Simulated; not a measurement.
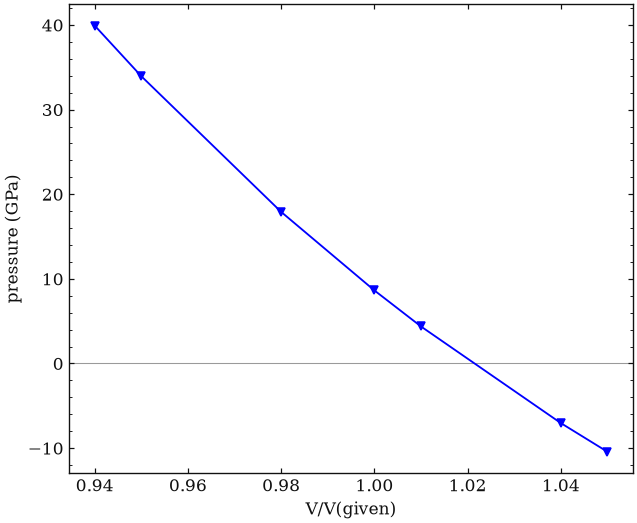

The figure shows the pressure against V/V(given).

Method: periodic Kohn-Sham DFT of a crystal at fixed atoms, scaled to the stated factor times the given cell; pressure positive in compression, energy less spherical unpolarised free atoms. Level: PBE.

For which of these solids was it computed?
A. Os, P6_3/mmc (No. 194), 14.0 Å³/atom
B. BaTiO₃, Pm-3m (No. 221), 12.9 Å³/atom
C. SnO, P4/nmm (No. 129), 17.5 Å³/atom

A, Os: pressure from −10.4 GPa to 39.9 GPa. The others give: SnO, pressure from −1.123 GPa to 8.735 GPa; BaTiO₃, pressure from −4.6 GPa to 13.5 GPa.

For BaTiO₃, limits of the calculation: field gradient without spin-orbit coupling on heavy atoms; no spin-orbit coupling on heavy atoms.

For Os, limits of the calculation: field gradient without spin-orbit coupling on heavy atoms; no gap: field gradients move with the k mesh; no spin-orbit coupling on heavy atoms; the atomic fractions, and in a volume scan the shape, are frozen while scaling, which makes layered, chain and framework solids too stiff.

For SnO, limits of the calculation: field gradient without spin-orbit coupling on heavy atoms; no gap: field gradients move with the k mesh; small gap, it may come from the mesh; the atomic fractions, and in a volume scan the shape, are frozen while scaling, which makes layered, chain and framework solids too stiff.

Run times: 15 timed runs behind this (inputs of 2 to 5 atoms) needed 2 to 25 s of wall time each (median 7 s), on 1 to 2 threads of various Arm Neoverse and Intel Xeon processors. Launch command of the longest: `dft run input.yaml --threads 1 --pin off --max-ram 3072MiB --backend cpu --events-out ev --progress --plain --runs-dir out`. The hosts were shared, so the times are rough. The program was a development build.
